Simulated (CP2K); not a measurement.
## Ge: geometry relaxation (part 3 of 4)

The same run, continued: Ge (4 atoms in the cell); DFT, PBE, Gaussian and plane waves, basis SZV-MOLOPT-SR-GTH, GTH potentials (CP2K 2026.2); 5×5×5 k-mesh. The structure derives from a Materials Project entry. The geometry comes from this level: r2SCAN.

Geometry of the input (Å; fractional positions):
```
3.9980  0.0000  0.0000
-1.9990  3.4624  0.0000
0.0000  0.0000  6.5919
Ge 0.6667  0.3333  0.0628
Ge 0.3333  0.6667  0.5628
Ge 0.6667  0.3333  0.4372
Ge 0.3333  0.6667  0.9372
```

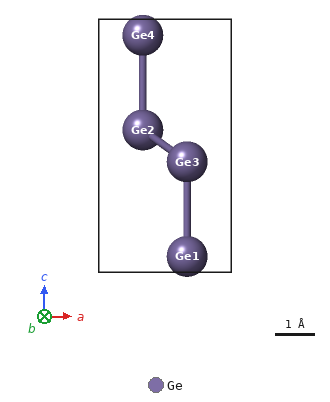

Figure 1. The starting structure (ball-and-stick view of the cell of the calculation, along the b axis; atoms are numbered from 1 in the order of the input).

### The program's output, continued
```
 CELL| Volume [angstrom^3]:                                            89.012168
 CELL| Vector a [angstrom]:       3.971     0.000     0.000   |a| =     3.970672
 CELL| Vector b [angstrom]:      -1.999     3.431     0.000   |b| =     3.970726
 CELL| Vector c [angstrom]:      -0.000     0.000     6.534   |c| =     6.534136
 CELL| Angle (b,c), alpha [degree]:                                    90.000000
 CELL| Angle (a,c), beta  [degree]:                                    90.000000
 CELL| Angle (a,b), gamma [degree]:                                   120.228220
 CELL| Numerically orthorhombic:                                              NO
 CELL| Periodicity                                                           XYZ

 Extrapolation method: initial_guess

 Number of electrons:                                                         16
 Number of occupied orbitals:                                                  8
 Number of molecular orbitals:                                                16

 Number of orbital functions:                                                 16
 Number of independent orbital functions:                                     16

 SCF WAVEFUNCTION OPTIMIZATION

  ------------------------------------------------------------------------------
     1 Broy./Diag. 0.30E+00    0.2     0.68304427       -15.1256602490 -1.51E+01
     2 Broy./Diag. 0.30E+00    0.2     0.00089278       -16.0166476296 -8.91E-01
     3 Broy./Diag. 0.30E+00    0.2     0.00354753       -15.6033929018  4.13E-01
     4 Broy./Diag. 0.30E+00    0.2     0.00018227       -15.5933000823  1.01E-02
     5 Broy./Diag. 0.30E+00    0.2     0.00046311       -15.5761831877  1.71E-02
     6 Broy./Diag. 0.30E+00    0.2     0.00000213       -15.5759496379  2.34E-04
     7 Broy./Diag. 0.30E+00    0.2     0.00000411       -15.5761556779 -2.06E-04
     8 Broy./Diag. 0.30E+00    0.2     0.00000007       -15.5761554725  2.05E-07

  *** SCF run converged in     8 steps ***

  Electronic density on regular grids:        -15.9999999988        0.0000000012
  Core density on regular grids:               15.9999999946       -0.0000000054
  Total charge density on r-space grids:       -0.0000000042
  Total charge density g-space grids:          -0.0000000042

  Overlap energy of the core charge distribution:               0.00000004631447
  Self energy of the core charge distribution:                -33.43345680283001
  Core Hamiltonian energy:                                      8.78232835282090
  Hartree energy:                                              13.94343117165266
  Exchange-correlation energy:                                 -4.86845824045430
  Electronic entropic energy:                                  -0.00000000000102
  Fermi energy:                                                 0.23208749100886

  Total energy:                                               -15.57615547249730
  Total energy (extrapolated to T->0):                        -15.57615547249679

 ENERGY| Total FORCE_EVAL ( QS ) energy [hartree]            -15.576155722458047

 FORCES| Atomic forces [hartree/bohr]
 FORCES|   Atom     x               y               z               |f|
 FORCES|      1 -7.34053900E-04  4.18497147E-04 -5.92158132E-04   1.03180727E-03
 FORCES|      2  7.34053893E-04 -4.18496570E-04 -5.92158996E-04   1.03180753E-03
 FORCES|      3 -7.34053914E-04  4.18496584E-04  5.92158228E-04   1.03180711E-03
 FORCES|      4  7.34053920E-04 -4.18497162E-04  5.92158900E-04   1.03180773E-03
 FORCES| Sum    -1.54351792E-13 -2.86998723E-13 -1.80636756E-14
 FORCES| Total atomic force                                       3.26372547E-13

 STRESS| Analytical stress tensor [bar]
 STRESS|                        x                   y                   z
 STRESS|      x       -4.96852466378E+03   4.06981453325E+03  -3.54208648622E-07
 STRESS|      y        4.06981453325E+03  -2.62805332864E+02   1.15173371793E-03
 STRESS|      z       -3.54208648622E-07   1.15173371793E-03  -1.91379506359E+03
 STRESS| 1/3 Trace                                            -2.38170835341E+03
 STRESS| Determinant                                           2.91999876110E+10

 STRESS| Eigenvectors and eigenvalues of the analytical stress tensor [bar]
 STRESS|                        1                   2                   3
 STRESS| Eigenvalues  -7.31665839764E+03  -1.91379506359E+03   2.08532840099E+03
 STRESS|      x           0.866170494891     -0.000000216966      0.499748610583
 STRESS|      y          -0.499748610583     -0.000000162764      0.866170494891
 STRESS|      z           0.000000106589      1.000000000000      0.000000249410

 SPGR STRESS| Symmetrized stress tensor [GPa]
 SPGR STRESS|                        x                   y                   z
 SPGR STRESS|      x       -2.60005183347E-01   1.03411276134E-03   7.70839136907E-21
 SPGR STRESS|      y        1.03411276134E-03  -2.58809483735E-01  -1.56487906895E-19
 SPGR STRESS|      z        7.70839136907E-21  -1.56487906895E-19  -1.91379506359E-01
 SPGR STRESS| 1/3 Trace                                            -2.36731391147E-01
 SPGR STRESS| Determinant                                          -1.28780681982E-02

 SPGR STRESS| Eigenvectors and eigenvalues of the symmetrized stress tensor [GPa]
 SPGR STRESS|                        1                   2                   3
 SPGR STRESS| Eigenvalues  -2.60601826569E-01  -2.58212840513E-01  -1.91379506359E-01
 SPGR STRESS|      x           0.866171190127      0.499747405589      0.000000000000
 SPGR STRESS|      y          -0.499747405589      0.866171190127     -0.000000000000
 SPGR STRESS|      z          -0.000000000000      0.000000000000      1.000000000000

 OPT| **************************************************************************
 OPT| Step number                                                              6
 OPT| Optimization method                                                   BFGS
 OPT| Total energy [hartree]                                      -15.5761557225
 OPT| Internal pressure [bar]                                   -2367.3139114689
 OPT| Effective energy change [hartree]                            -0.0000211507
 OPT| Predicted energy change [hartree]                            -0.0000154825
 OPT| Scaling factor                                                0.0000000000
 OPT| Step size                                                     0.0262862147
 OPT| Trust radius                                                  0.4724315332
 OPT| Decrease in energy                                                     YES
 OPT| Used time [s]                                                        2.083
 OPT|
 OPT| Maximum step size                                             0.0262862147
 OPT| Convergence limit for maximum step size                       0.0030000000
 OPT| Maximum step size is converged                                          NO
 OPT|
 OPT| RMS step size                                                 0.0062362335
 OPT| Convergence limit for RMS step size                           0.0015000000
 OPT| RMS step size is converged                                              NO
 OPT|
 OPT| Maximum gradient                                              0.0008150280
 OPT| Convergence limit for maximum gradient                        0.0003000000
 OPT| Maximum gradient is converged                                           NO
 OPT|
 OPT| RMS gradient                                                  0.0003865885
 OPT| Convergence limit for RMS gradient                            0.0003000000
 OPT| RMS gradient is converged                                               NO
 OPT|
 OPT| Pressure deviation [bar]                                  -2367.3139114689
 OPT| Pressure tolerance [bar]                                    300.0000000000
 OPT| Pressure is converged                                                   NO
 OPT| **************************************************************************
 OPT| Estimated peak process memory after this step [MiB]                    233

 --------------------------
 OPTIMIZATION STEP:      7
 --------------------------

 CELL| Volume [angstrom^3]:                                            88.842978
 CELL| Vector a [angstrom]:       3.969     0.000     0.000   |a| =     3.969112
 CELL| Vector b [angstrom]:      -1.999     3.429     0.000   |b| =     3.969173
 CELL| Vector c [angstrom]:      -0.000     0.000     6.528   |c| =     6.527708
 CELL| Angle (b,c), alpha [degree]:                                    90.000000
 CELL| Angle (a,c), beta  [degree]:                                    90.000000
 CELL| Angle (a,b), gamma [degree]:                                   120.241396
 CELL| Numerically orthorhombic:                                              NO
 CELL| Periodicity                                                           XYZ

 Extrapolation method: initial_guess

 Number of electrons:                                                         16
 Number of occupied orbitals:                                                  8
 Number of molecular orbitals:                                                16

 Number of orbital functions:                                                 16
 Number of independent orbital functions:                                     16

 SCF WAVEFUNCTION OPTIMIZATION

  ------------------------------------------------------------------------------
     1 Broy./Diag. 0.30E+00    0.2     0.68446846       -15.1271129309 -1.51E+01
     2 Broy./Diag. 0.30E+00    0.2     0.00088556       -16.0160240315 -8.89E-01
     3 Broy./Diag. 0.30E+00    0.2     0.00352289       -15.6033315200  4.13E-01
     4 Broy./Diag. 0.30E+00    0.2     0.00018154       -15.5932692365  1.01E-02
     5 Broy./Diag. 0.30E+00    0.2     0.00046144       -15.5761882505  1.71E-02
     6 Broy./Diag. 0.30E+00    0.2     0.00000219       -15.5759553923  2.33E-04
     7 Broy./Diag. 0.30E+00    0.2     0.00000423       -15.5761597304 -2.04E-04
     8 Broy./Diag. 0.30E+00    0.2     0.00000007       -15.5761595245  2.06E-07

  *** SCF run converged in     8 steps ***

  Electronic density on regular grids:        -15.9999999988        0.0000000012
  Core density on regular grids:               15.9999999947       -0.0000000053
  Total charge density on r-space grids:       -0.0000000042
  Total charge density g-space grids:          -0.0000000042

  Overlap energy of the core charge distribution:               0.00000004746410
  Self energy of the core charge distribution:                -33.43345680283001
  Core Hamiltonian energy:                                      8.78557692417033
  Hartree energy:                                              13.94168517125819
  Exchange-correlation energy:                                 -4.86996486459510
  Electronic entropic energy:                                  -0.00000000000056
  Fermi energy:                                                 0.23342443575068

  Total energy:                                               -15.57615952453305
  Total energy (extrapolated to T->0):                        -15.57615952453277

 ENERGY| Total FORCE_EVAL ( QS ) energy [hartree]            -15.576159811931676

 FORCES| Atomic forces [hartree/bohr]
 FORCES|   Atom     x               y               z               |f|
 FORCES|      1 -7.81928448E-04  4.45420100E-04 -4.25828258E-04   9.95560581E-04
 FORCES|      2  7.81928441E-04 -4.45419507E-04 -4.25829140E-04   9.95560687E-04
 FORCES|      3 -7.81929192E-04  4.45415491E-04  4.25828358E-04   9.95559145E-04
 FORCES|      4  7.81929199E-04 -4.45416084E-04  4.25829040E-04   9.95559708E-04
 FORCES| Sum    -1.47620197E-13 -2.70353618E-13 -3.00454106E-15
 FORCES| Total atomic force                                       3.08045173E-13

 STRESS| Analytical stress tensor [bar]
 STRESS|                        x                   y                   z
 STRESS|      x       -3.61397334091E+03   4.32315440613E+03  -3.87090180520E-07
 STRESS|      y        4.32315440613E+03   1.38460885262E+03   1.19005182722E-03
 STRESS|      z       -3.87090180520E-07   1.19005182722E-03   3.85125719318E+02
 STRESS| 1/3 Trace                                            -6.14746256326E+02
 STRESS| Determinant                                          -9.12501609123E+09

 STRESS| Eigenvectors and eigenvalues of the analytical stress tensor [bar]
 STRESS|                        1                   2                   3
 STRESS| Eigenvalues  -6.10829015883E+03   3.85125719318E+02   3.87892567054E+03
 STRESS|      x           0.866169170722     -0.000000226792      0.499750905643
 STRESS|      y          -0.499750905643     -0.000000209703      0.866169170722
 STRESS|      z           0.000000091641      1.000000000000      0.000000294978

 SPGR STRESS| Symmetrized stress tensor [GPa]
 SPGR STRESS|                        x                   y                   z
 SPGR STRESS|      x       -1.09304312433E-01   4.59802557685E-04  -2.73501675103E-21
 SPGR STRESS|      y        4.59802557685E-04  -1.08772665573E-01   3.59600947363E-20
 SPGR STRESS|      z       -2.73501675103E-21   3.59600947363E-20   3.85125719318E-02
 SPGR STRESS| 1/3 Trace                                            -5.98548020247E-02
 SPGR STRESS| Determinant                                           4.57880204217E-04

 SPGR STRESS| Eigenvectors and eigenvalues of the symmetrized stress tensor [GPa]
 SPGR STRESS|                        1                   2                   3
 SPGR STRESS| Eigenvalues  -1.09569601503E-01  -1.08507376503E-01   3.85125719318E-02
 SPGR STRESS|      x           0.866170611589      0.499748408322     -0.000000000000
 SPGR STRESS|      y          -0.499748408322      0.866170611589      0.000000000000
 SPGR STRESS|      z           0.000000000000     -0.000000000000      1.000000000000

 OPT| **************************************************************************
 OPT| Step number                                                              7
 OPT| Optimization method                                                   BFGS
 OPT| Total energy [hartree]                                      -15.5761598119
 OPT| Internal pressure [bar]                                    -598.5480202470
 OPT| Effective energy change [hartree]                            -0.0000040895
 OPT| Predicted energy change [hartree]                            -0.0000053507
 OPT| Scaling factor                                                0.0000000000
 OPT| Step size                                                     0.0121461366
 OPT| Trust radius                                                  0.4724315332
 OPT| Decrease in energy                                                     YES
 OPT| Used time [s]                                                        2.092
 OPT|
 OPT| Maximum step size                                             0.0121461366
 OPT| Convergence limit for maximum step size                       0.0030000000
 OPT| Maximum step size is converged                                          NO
 OPT|
 OPT| RMS step size                                                 0.0030788194
 OPT| Convergence limit for RMS step size                           0.0015000000
 OPT| RMS step size is converged                                              NO
 OPT|
 OPT| Maximum gradient                                              0.0004300135
 OPT| Convergence limit for maximum gradient                        0.0003000000
 OPT| Maximum gradient is converged                                           NO
 OPT|
 OPT| RMS gradient                                                  0.0002295484
 OPT| Convergence limit for RMS gradient                            0.0003000000
 OPT| RMS gradient is converged                                              YES
 OPT|
 OPT| Pressure deviation [bar]                                   -598.5480202470
 OPT| Pressure tolerance [bar]                                    300.0000000000
 OPT| Pressure is converged                                                   NO
 OPT| **************************************************************************
 OPT| Estimated peak process memory after this step [MiB]                    233

 --------------------------
 OPTIMIZATION STEP:      8
 --------------------------

 CELL| Volume [angstrom^3]:                                            88.778813
 CELL| Vector a [angstrom]:       3.968     0.000     0.000   |a| =     3.968062
 CELL| Vector b [angstrom]:      -1.999     3.428     0.000   |b| =     3.968125
 CELL| Vector c [angstrom]:      -0.000     0.000     6.527   |c| =     6.527027
 CELL| Angle (b,c), alpha [degree]:                                    90.000000
 CELL| Angle (a,c), beta  [degree]:                                    90.000000
 CELL| Angle (a,b), gamma [degree]:                                   120.250198
 CELL| Numerically orthorhombic:                                              NO
 CELL| Periodicity                                                           XYZ

 Extrapolation method: initial_guess

 Number of electrons:                                                         16
 Number of occupied orbitals:                                                  8
 Number of molecular orbitals:                                                16

 Number of orbital functions:                                                 16
 Number of independent orbital functions:                                     16

 SCF WAVEFUNCTION OPTIMIZATION
```

Time and hardware: the PBE relaxation behind this (4 atoms in its input) needed 21 s (wall time) on 2 threads of Arm Neoverse V1. The command was `cp2k.psmp -i run.inp`. The host was shared with other jobs, which can slow a run.
